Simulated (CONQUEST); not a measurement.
# Energy of CdF₂ along an even scaling of the cell

System: CdF₂ (6 atoms in the cell).
Method: Kohn-Sham DFT of a periodic cell, PBEsol, PseudoDojo NC PBEsol, no spin polarisation (CONQUEST 1.3).

The 7 runs differ only in the geometry, by an even scaling of the cell at fixed fractional positions. The structure derives from an entry of the Crystallography Open Database.

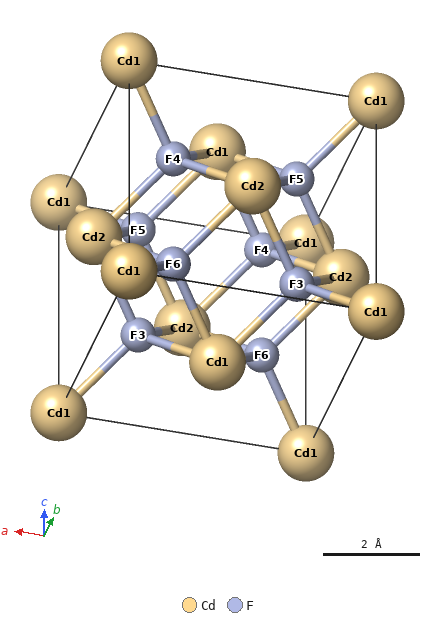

Figure 1. The structure of run 4 (ball-and-stick view of the cell 2 times as large as that of the calculation, set on its symmetry axes, seen at an oblique angle; atoms are numbered from 1 in the order of the input). An atom can appear more than once, as a periodic image.

**Input of run 4**
```
IO.Title CdF2
IO.Coordinates coords.dat
IO.FractionalAtomicCoords T
IO.Iprint 2
IO.Iprint_init 1
General.NumberOfSpecies 2
General.PseudopotentialType hamann
AtomMove.TypeOfRun static
AtomMove.FullStress T
Grid.PointsAlongX 40
Grid.PointsAlongY 40
Grid.PointsAlongZ 60
DM.SolutionMethod diagon
Diag.MPMesh T
Diag.GammaCentred T
Diag.MPMeshX 7
Diag.MPMeshY 7
Diag.MPMeshZ 5
Diag.kT 0.00183747
minE.SCTolerance 1e-6
SC.MaxIters 100
IO.AtomChargeOutput T
%block ChemicalSpeciesLabel
1 112.410 Cd
2 19.000 F
%endblock
```

Command:
```bash
OMP_NUM_THREADS=1 Conquest
```

Lattice vectors (Å) and fractional positions of run 4:
```
   3.809891    0.000000    0.000000
   0.000000    3.809891    0.000000
   0.000000    0.000000    5.388000
Cd  0.000000  0.000000  0.000000
Cd  0.500000  0.500000  0.500000
F   0.000000  0.500000  0.250000
F   0.500000  0.000000  0.750000
F   0.000000  0.500000  0.750000
F   0.500000  0.000000  0.250000
```

Run 2 has the same physical settings and fractional positions; its lattice vectors (Å) are:
```
   3.758400    0.000000    0.000000
   0.000000    3.758400    0.000000
   0.000000    0.000000    5.315180
```

**Results, with one run withheld**

| run | volume per atom (Å³) | free energy per atom, from the lowest run given (meV) | pressure (GPa) | gap on the mesh (eV) |
| --- | --- | --- | --- | --- |
| 1 | 12.253 | 24.15 | 9.33 | 3.15 |
| 2 | 12.513 | ? | ? | ? |
| 3 | 12.774 | 3.45 | 3.37 | 3.01 |
| 4 | 13.035 | 0.00 | 0.90 | 2.94 |
| 5 | 13.295 | 0.83 | −1.53 | 2.87 |
| 6 | 13.556 | 4.69 | −3.34 | 2.80 |
| 7 | 13.817 | 11.34 | −4.99 | 2.73 |

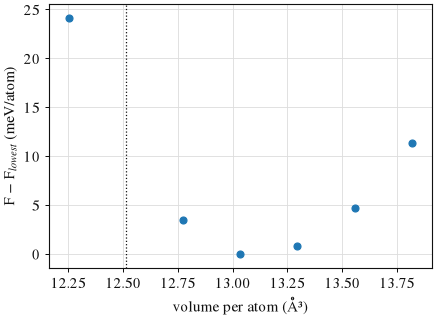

Figure 2. Free energy per atom of the runs given; the dotted line marks run 2.

Estimate the energy of run 2 from the others.

A cubic polynomial in V^(−2/3) (the Birch–Murnaghan form), fitted to the 6 runs given, misses them by at most 0.14 meV per atom. With x = V^(−2/3) − 0.17991 Å⁻², it reads F = −0.044056 + 79.608 x + 3.2329e+05 x² + 2.8484e+06 x³ (meV per atom). At run 2 it gives 11.14 meV per atom, and the run itself gives 11.28. The slope of the fit gives a pressure −dF/dV of 6.31 GPa there, and the run prints 6.38 GPa. The two needn't agree exactly: the fit is approximate, and the printed stress carries an error of its own. The fit has its minimum at 13.118 Å³ per atom, where V d²F/dV² gives 113 GPa: the bulk modulus at this level, since symmetry fixes the shape and the positions. The gap on the mesh goes, without turning, from 3.15 eV in run 1 to 2.73 eV in run 7; run 2 has 3.08 eV. These are gaps of this functional on this mesh, which can miss the band edges; they aren't the measured gap.

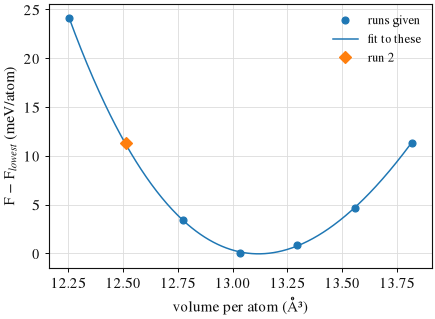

Figure 3. The fit and the withheld run.

**Some lines of the output (run 2)**
```
[...]
      Using Fermi-Dirac smearing
          DFT Total Energy                 :      -448.637340581597812 Ha
          DFT Total Energy                 :      -448.734327671969936 Ha
          DFT Total Energy                 :      -448.748528481772610 Ha
          DFT Total Energy                 :      -448.748674670001435 Ha
          DFT Total Energy                 :      -448.748684498302794 Ha
          DFT Total Energy                 :      -448.748684963225969 Ha
          DFT Total Energy                 :      -448.748685215059595 Ha
      |* DFT total energy        =      -448.748685215059595 Ha
    force: Average pressure:      6.37516521 GPa
```

Notes: With a small basis of atomic orbitals these values can differ much from converged plane-wave results.

Run times: 7 timed runs behind this (PBEsol equation of state) took 2.8 to 3.6 min of wall time each (median 3.2 min), on one thread of AMD EPYC 7571. The hosts were shared with other jobs, which can slow a run.
